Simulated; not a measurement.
# Geometry relaxation, with input and output: Ga₈N₈F (part 2 of 4)

Ga₈N₈F (slab, 34 atoms in the cell); DFT PBE+D3(BJ), scalar-relativistic, plane waves, PAW, no spin polarisation; cutoff 420 eV, 3×3×1 k-mesh, Gaussian smearing of 0.05 eV. The structure derives from an entry of the Crystallography Open Database. The input holds or restrains some coordinates. It belongs to a series of runs on one base structure; here: 1 F2 a cell, flat, over a top Ga site.

## Output, continued
```
relax step  10: F+E_penalty+E_count = -68300.28621363 eV  Δ(F+E_penalty+E_count) = -5.711e-2 eV  max|allowed force component| = 2.573e-1 eV/Å  Δτ_max = 0.2000 Å  (9 SCF iters, dr2 threshold 2.75e-5 eV, accepted)
SCF 11 converged in 8 iterations: F = -68300.328356 eV  dr2 = 1.19e-5
relax step  11: F+E_penalty+E_count = -68300.32835557 eV  Δ(F+E_penalty+E_count) = -4.214e-2 eV  max|allowed force component| = 1.420e-1 eV/Å  Δτ_max = 0.2000 Å  (8 SCF iters, dr2 threshold 1.22e-5 eV, accepted)
SCF 12 converged in 7 iterations: F = -68300.372687 eV  dr2 = 3.08e-6
relax step  12: F+E_penalty+E_count = -68300.37268663 eV  Δ(F+E_penalty+E_count) = -4.433e-2 eV  max|allowed force component| = 1.803e-1 eV/Å  Δτ_max = 0.1902 Å  (7 SCF iters, dr2 threshold 3.72e-6 eV, accepted)
SCF 13 converged in 8 iterations: F = -68300.411607 eV  dr2 = 9.63e-6
relax step  13: F+E_penalty+E_count = -68300.41160656 eV  Δ(F+E_penalty+E_count) = -3.892e-2 eV  max|allowed force component| = 3.129e-1 eV/Å  Δτ_max = 0.1950 Å  (8 SCF iters, dr2 threshold 9.90e-6 eV, accepted)
SCF 14 converged in 6 iterations: F = -68300.445672 eV  dr2 = 2.59e-5
relax step  14: F+E_penalty+E_count = -68300.44567234 eV  Δ(F+E_penalty+E_count) = -3.407e-2 eV  max|allowed force component| = 1.198e-1 eV/Å  Δτ_max = 0.1949 Å  (6 SCF iters, dr2 threshold 9.79e-5 eV, accepted)
SCF 15 converged in 10 iterations: F = -68300.467707 eV  dr2 = 1.18e-6
relax step  15: F+E_penalty+E_count = -68300.46770731 eV  Δ(F+E_penalty+E_count) = -2.203e-2 eV  max|allowed force component| = 6.084e-2 eV/Å  Δτ_max = 0.2000 Å  (10 SCF iters, dr2 threshold 2.11e-6 eV, accepted)
SCF 16 converged in 12 iterations: F = -68300.475202 eV  dr2 = 8.42e-9
relax step  16: F+E_penalty+E_count = -68300.47520175 eV  Δ(F+E_penalty+E_count) = -7.494e-3 eV  max|allowed force component| = 1.356e-2 eV/Å  Δτ_max = 0.1709 Å  (12 SCF iters, accepted)
SCF 17 converged in 10 iterations: F = -68300.475916 eV  dr2 = 3.88e-8
relax step  17: F+E_penalty+E_count = -68300.47591562 eV  Δ(F+E_penalty+E_count) = -7.139e-4 eV  max|allowed force component| = 5.496e-2 eV/Å  Δτ_max = 0.0739 Å  (10 SCF iters, accepted)
SCF iter   1: F=—  HF=-68300.476364 eV  |F-HF|=—  |Δ(HF+E_count)|=         —  Δρ=4.65e-4  dr2=1.17e-3  ethr=2.97e-6  p=0.357 e·Å  D=6.89e-2 V/Å  ΔV_dip=-1.82 eV  dr2_dipole=6.66e-5  V_vac-E_F(+/−)=5.87/7.70 eV  ⟨swp⟩=2.2  Hψ=1887  notcnv=0  defer=142
efield: sawtooth ramp at fractional position 0.9913 (handed on by an earlier solve), width 0.0400; the density the first Hamiltonian is built on has a dipole p = 0.357 e·Å; the dipole correction subtracts the counter field D = 6.89e-2 V/Å, which shifts the + side's vacuum level by -1.82 eV against the − side's; the planar-averaged density in the ramp window peaks in size at 3.9e-6 e/Å³
preconditioner: auto → LDOS  [metal: Δε(μ)=0.031 eV  Ē_g=15.857 eV  σ=0.050 eV  W_gap=0.31  n_scr=174 (ndim 8)  ℏωp=21.1 eV  f_vac=0.554  D(μ)=41.52/eV (n_scr^D=340)  β→1.0]
SCF iter   2: F=—  HF=-68300.476135 eV  |F-HF|=—  |Δ(HF+E_count)|=   2.28e-4  Δρ=1.43e-4  dr2=2.41e-4  ethr=3.88e-7  p=0.357 e·Å  D=6.90e-2 V/Å  ΔV_dip=-1.83 eV  dr2_dipole=3.98e-6  V_vac-E_F(+/−)=5.87/7.70 eV  ⟨swp⟩=2.0  Hψ=1760  notcnv=0  defer=143
SCF iter   3: F=—  HF=-68300.476062 eV  |F-HF|=—  |Δ(HF+E_count)|=   7.30e-5  Δρ=6.81e-5  dr2=4.98e-5  ethr=7.98e-8  p=0.358 e·Å  D=6.92e-2 V/Å  ΔV_dip=-1.83 eV  dr2_dipole=1.35e-6  V_vac-E_F(+/−)=5.87/7.70 eV  ⟨swp⟩=3.0  Hψ=1591  notcnv=0  defer=143
SCF iter   4: F=—  HF=-68300.476033 eV  |F-HF|=—  |Δ(HF+E_count)|=   2.93e-5  Δρ=2.25e-5  dr2=3.02e-6  ethr=1.65e-8  p=0.358 e·Å  D=6.91e-2 V/Å  ΔV_dip=-1.83 eV  dr2_dipole=1.18e-9  V_vac-E_F(+/−)=5.87/7.70 eV  ⟨swp⟩=3.0  Hψ=1595  notcnv=0  defer=143
SCF iter   5: F=—  HF=-68300.476033 eV  |F-HF|=—  |Δ(HF+E_count)|=   8.35e-8  Δρ=9.31e-6  dr2=7.24e-7  ethr=1.00e-9  p=0.358 e·Å  D=6.91e-2 V/Å  ΔV_dip=-1.83 eV  dr2_dipole=2.02e-8  V_vac-E_F(+/−)=5.87/7.70 eV  ⟨swp⟩=3.0  Hψ=1741  notcnv=0  defer=143
SCF iter   6: F=—  HF=-68300.476033 eV  |F-HF|=—  |Δ(HF+E_count)|=   1.16e-7  Δρ=2.77e-6  dr2=1.88e-7  ethr=2.40e-10  p=0.358 e·Å  D=6.91e-2 V/Å  ΔV_dip=-1.83 eV  dr2_dipole=3.90e-9  V_vac-E_F(+/−)=5.87/7.70 eV  ⟨swp⟩=2.0  Hψ=1467  notcnv=0  defer=143
SCF iter   7: F=—  HF=-68300.476033 eV  |F-HF|=—  |Δ(HF+E_count)|=   2.09e-7  Δρ=2.59e-6  dr2=1.49e-7  ethr=3.31e-11  p=0.358 e·Å  D=6.91e-2 V/Å  ΔV_dip=-1.83 eV  dr2_dipole=8.97e-9  V_vac-E_F(+/−)=5.87/7.70 eV  ⟨swp⟩=18.0  Hψ=8246  notcnv=0
SCF iter   8: F=-68300.476033 eV  HF=-68300.476033 eV  |F-HF|=7.76e-9  |Δ(HF+E_count)|=   5.42e-8  Δρ=1.47e-6  dr2=7.25e-8  ethr=3.31e-11  p=0.358 e·Å  D=6.91e-2 V/Å  ΔV_dip=-1.83 eV  dr2_dipole=8.18e-9  V_vac-E_F(+/−)=5.87/7.70 eV  ⟨swp⟩=10.8  Hψ=6899  notcnv=0
SCF 18 converged in 8 iterations: F = -68300.476033 eV  dr2 = 7.25e-8
relax step  18: F+E_penalty+E_count = -68300.47603309 eV  Δ(F+E_penalty+E_count) = -1.175e-4 eV  max|allowed force component| = 3.209e-2 eV/Å  Δτ_max = 0.0144 Å  (8 SCF iters, accepted)
```

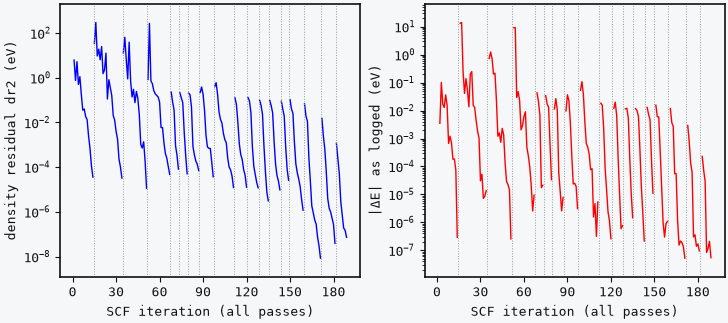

*Convergence of the self-consistent field: density residual dr2 and size of the energy change against the SCF iteration. The dotted lines part the SCF passes of the relaxation: geometry steps, rejected trials and re-solves on a re-selected basis.*

The 18 passes take 6 to 20 iterations each, 189 in all.

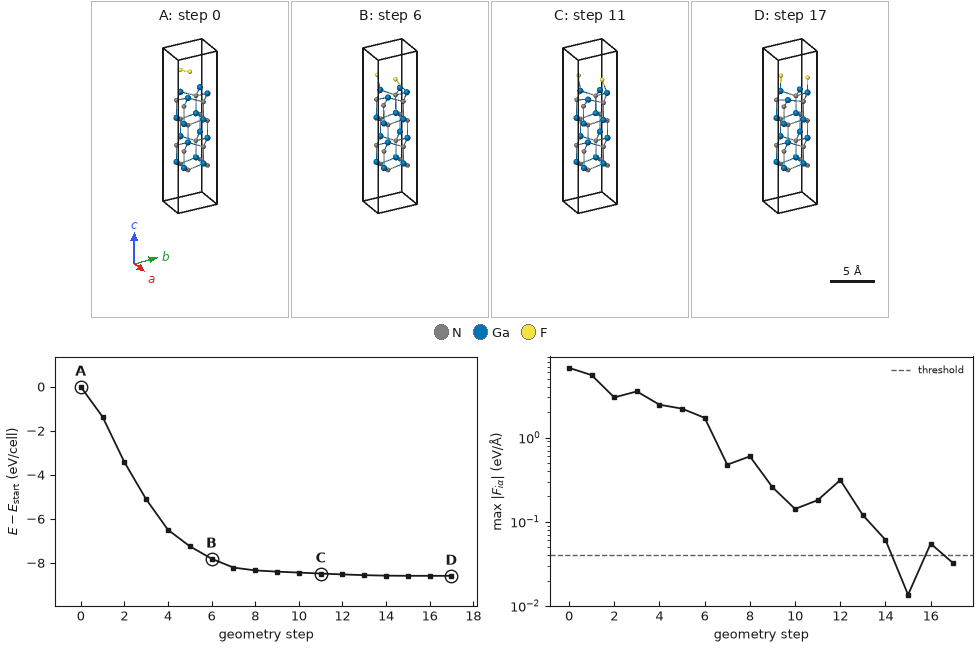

*Frames of the restrained relaxation (ball-and-stick view of the cell of the calculation, with the vacuum cut short (origin shifted), seen slightly off an axis) above the curves, on which the letters mark them (the first geometry is step 0 here and step 1 in the log).*

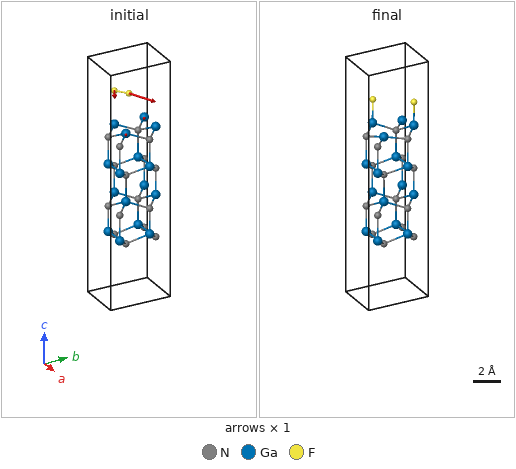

*Before (left) and after (right) the restrained relaxation, at one scale (ball-and-stick view of the cell of the calculation, with the vacuum cut short (origin shifted), seen slightly off an axis). The red arrows give the displacements, at true length.*

Over 17 geometry steps the energy falls by 8.583 eV per cell of the calculation. Largest force component left free by the constraints: 6.7 eV/Å at the start, 0.032 eV/Å at the end. The atom that moves furthest is F33 (2.14 Å). By element the largest moves are F 2.14 Å, Ga 0.25 Å, N 0.05 Å. The cell doesn't change. Among the contacts that change: F33–F34 1.415 → 3.192 Å, Ga29–F33 3.259 → 1.777 Å, Ga32–F34 2.570 → 1.776 Å, Ga24–N28 2.063 → 2.125 Å. New near contacts form: Ga29–F33 (3.26 → 1.78 Å), Ga32–F34 (2.57 → 1.78 Å). Among the angles that change: Ga24–N28–Ga30 107.5° → 98.6°, Ga23–N27–Ga31 107.5° → 100.6°, N25–Ga31–N27 111.4° → 118.2°. (Atoms are counted from 1 in the order of the input.)

```
WARN: The output density's exchange-correlation potential varies sharply where the density is thin. Do not read a vacuum level from v_tot or v_xc, or from such a field of the output density. On a cell that repeats whose density bears no net charge and no dipole along the vacuum's axis use v_es (v_loc + v_h of the components); under efield.dipole_correction with no amplitude use v_es + v_field, which holds any external_charges[].barrier, or the levels of the report's work_function block, which leave it out; under a non-zero efield.amplitude the vacuum is tilted and has no level; on a cell that repeats and bears such a dipole with no correction it is tilted too, and efield.dipole_correction with no amplitude gives each side of its ramp a level where efield: is served; in a cell that repeats whose density bears a net charge (total_charge, or a fill off its count) it is curved and has none; of a slab under crystal.periodic whose density bears no net charge use v_es, which has a level on each side, short of where the two are joined; of another it falls or rises all the way out and has none; of a slab beside external_charges read slab_vacuum_level instead, which it has where they leave it neutral. The grid or the basis barely resolves most such structure, and the values can differ between equally converged runs; as a rule a tighter scf.convergence.dr2_threshold does not remove it. Where the density itself ripples (under the LDA too) a higher basis.ecutwfc lessens it. The files hold the spikes' plane waves up to the density's cutoff. Files: v_tot_of_output_density and the like, and their columns of v_z.tsv (output.write_potential); v_xc_of_output_density and the like, and their columns of v_comp_z.tsv (output.write_potential_components). Measured: with its Gaussian average of σ = 0.25 Å subtracted twice, the exchange-correlation potential is over 0.1 eV at 117 of the grid points where the equally averaged density (valence and model cores) is under 1e-3 e/Å³, and 0.450 eV at the most among them, at an averaged density of 7.5e-7 e/Å³. The input density's (outcome.potential() and, of a run that writes arrays, v_tot and v_xc) is over 0.1 eV, so measured, at 17 points of its own thin density, 0.227 eV at the most. See output.write_potential in the manual, Limitations
SCF converged after 8 iterations
Free energy (F): -68300.476033 eV
Harris-Foulkes:  -68300.476033 eV  (|F-HF|=7.76e-9)
Internal energy: -68300.424294 eV  (E = F + TS)
E sigma→0 (E₀):  -68300.450164 eV
Entropy (-TS):   -0.051739 eV (-1.522 meV/atom)
Fermi energy:    0.499457 eV
Dipole field:    D = 0.069047 V/Å  (p = 0.357318 e·Å, saw-weighted, corrected)
Work function:   Φ+ = 5.8705 eV   Φ− = 7.6972 eV
Levels:          The Fermi level and band energies are counted from a zero that moves with the ramp; work functions are not
--- Per-component energies (eV) ---
  E_band       = -3233.328991
  E_kinetic    = 4338.575801
  E_local      = -390542.786294  (includes V_loc(G=0)·N_el)
  E_nonlocal   = 7736.865244
  E_hartree    = 192336.292729
  E_xc         = -2209.831178
  E_vxc        = -2335.769476  (∫ρ·V_xc dr)
  E_paw        = -34319.988322  (= ΣΔE_a)
  E_vpaw       = -7121.038647  (= ΣTr[D̂ρ^β])
  E_aug_tail   = 0.004414  (compensation charges beyond the density's cutoff)
  E_efield     = 0.012336  (sawtooth field / dipole correction)
  E_vefield    = 18.299203  (∫n·V_field dr)
  E_ewald      = 154366.976285
  E_disp       = -6.545309  (pairwise vdW)
  E_smearing   = -0.051739  (= −TS)
  E_closure    = -0.000000  (closes the sum)
  Σ components = -68300.476033   (vs F -68300.476033, Δ=0.00e0)
--- Forces (eV/Å), atoms counted from 1 ---
  atom   1  N      0.00381321    -0.00217260     1.35484546
  atom   2  N     -0.00429781     0.00240041     1.35182894
  atom   3  N     -0.00433461     0.00241545     1.35184127
  atom   4  N      0.00351023    -0.00201643     1.35437599
  atom   5  Ga     0.00351992    -0.00207138    -2.36098041
  atom   6  Ga    -0.00306924     0.00212486    -2.32936004
  atom   7  Ga    -0.00318157     0.00179845    -2.32922549
  atom   8  Ga     0.00321951    -0.00172195    -2.36001918
  atom   9  N      0.02236252    -0.01285941     2.01473586
  atom  10  N     -0.02043077     0.01377330     1.94218296
  atom  11  N     -0.02154971     0.01181520     1.94190957
  atom  12  N      0.02037042    -0.01149022     2.01265526
  atom  13  Ga    -0.04815772     0.02954593    -1.00288018
  atom  14  Ga     0.04592048    -0.02999362    -0.94844881
  atom  15  Ga     0.04975339    -0.02335976    -0.95342428
  atom  16  Ga    -0.04693307     0.02936447    -1.00235707
  atom  17  N      0.00254871    -0.00350438    -0.00223241
  atom  18  N     -0.00485063     0.00246197    -0.00683688
  atom  19  N     -0.00166254     0.00554174    -0.00189646
  atom  20  N      0.00414150    -0.00583096    -0.00290360
  atom  21  Ga    -0.01021344    -0.00338486    -0.00898704
  atom  22  Ga    -0.00239978    -0.00413911    -0.00121205
  atom  23  Ga     0.00903811    -0.00036492     0.00070406
  atom  24  Ga     0.00101158     0.00723888    -0.00449845
  atom  25  N     -0.00638281    -0.00198715     0.00054214
  atom  26  N     -0.01001027    -0.00691870    -0.00020688
  atom  27  N     -0.00615913    -0.00135056    -0.01357863
  atom  28  N      0.00257052     0.00708318    -0.00275263
  atom  29  Ga    -0.00704653     0.01422028     0.03208638
  atom  30  Ga     0.00797330    -0.01610834    -0.00578736
  atom  31  Ga     0.02050197    -0.00138040     0.00154916
  atom  32  Ga    -0.00460759     0.00691332     0.00432975
  atom  33  F      0.00236336     0.00197426    -0.02801824
  atom  34  F      0.00267339    -0.00800855     0.00206516
  max |Σ_I F_I| component: 4.59e-5 eV/Å
--- Band table (eV; the first three rows and the last of 5) ---
  k-point 0: bands = ["-22.9102", "-22.8356", "-17.7460", "-17.2439", "-17.1451", "-17.0362", "-17.0187", "-16.5953", "-16.5934", "-16.5905", "-15.9826", "-15.9516", "-15.9389", "-15.9060", "-15.8580", "-15.8176", "-15.7854", "-15.7206", "-15.5565", "-15.5340", "-15.3773", "-15.3573", "-15.3431", "-15.2626", "-15.2052", "-15.1842", "-15.1464", "-15.1226", "-15.1163", "-15.0566", "-15.0313", "-15.0167", "-15.0091", "-15.0039", "-14.9974", "-14.9628", "-14.9288", "-14.9170", "-14.8889", "-14.8849",
      "-14.8735", "-14.8571", "-14.8500", "-14.8387", "-14.8214", "-14.8028", "-14.7442", "-14.4640", "-14.1748", "-14.1576", "-14.1405", "-14.0727", "-14.0673", "-14.0046", "-13.9893", "-13.9864", "-13.9585", "-13.9562", "-13.9387", "-13.9198", "-13.8930", "-13.8537", "-13.8457", "-13.7891", "-13.7695", "-13.7614", "-13.7502", "-13.6540", "-13.6354", "-13.6352", "-13.6312", "-13.5471", "-13.2170", "-13.1972", "-13.1688", "-12.9498", "-12.9456", "-12.9403", "-12.6318", "-12.6317",
      "-12.5213", "-12.5203", "-12.5193", "-12.4976", "-12.4968", "-12.4959", "-12.3907", "-12.3906", "-12.3425", "-12.3415", "-12.3406", "-11.8795", "-11.8739", "-11.8676", "-11.7659", "-10.6208", "-10.6205", "-10.6203", "-8.6896", "-8.5575", "-8.4065", "-7.9619", "-7.9370", "-7.8758", "-7.5557", "-6.6892", "-6.6872", "-6.6864", "-5.7724", "-5.2467", "-5.1783", "-5.1600", "-5.0335", "-4.8828", "-4.8582", "-4.5304", "-4.5033", "-4.4714", "-4.2622", "-4.1162",
      "-4.0090", "-3.9075", "-3.7726", "-3.6139", "-3.5308", "-3.4339", "-3.2688", "-3.2540", "-3.2319", "-3.1765", "-2.9671", "-2.7653", "-2.6120", "-2.2940", "-2.2907", "-2.2882", "-2.2796", "-2.2710", "-2.2614", "-2.1226", "-2.1013", "-0.8975", "-0.8972", "-0.4568", "-0.4549", "-0.4547", "-0.4547", "0.3634", "0.3635", "0.3642", "0.5410", "0.8668", "0.8668", "1.4016", "2.0270", "2.4278", "2.8041", "2.9260", "3.0282", "3.2118",
      "3.2369", "3.6505", "3.6555", "4.1081", "4.1889", "4.2045", "4.8713", "4.9162", "5.0448", "5.1677", "5.2735", "5.4879", "6.0694", "6.1154", "6.1420", "6.4010", "6.9673", "7.0243", "7.0469", "7.1124", "7.2379", "7.5481", "7.5669", "7.5732", "7.8643"]
```

Run time: the PBE+D3(BJ) relaxation behind this (34 atoms in its input) took 18 min of wall time on 4 threads of Arm Neoverse V1, with a peak memory of 3.4 GiB. The command was `dft run input.yaml --threads 4 --pin off --max-ram 10240MiB --backend cpu --events-out ev --progress --plain --runs-dir out`. The host was shared, so the time is rough. The program was a development build.
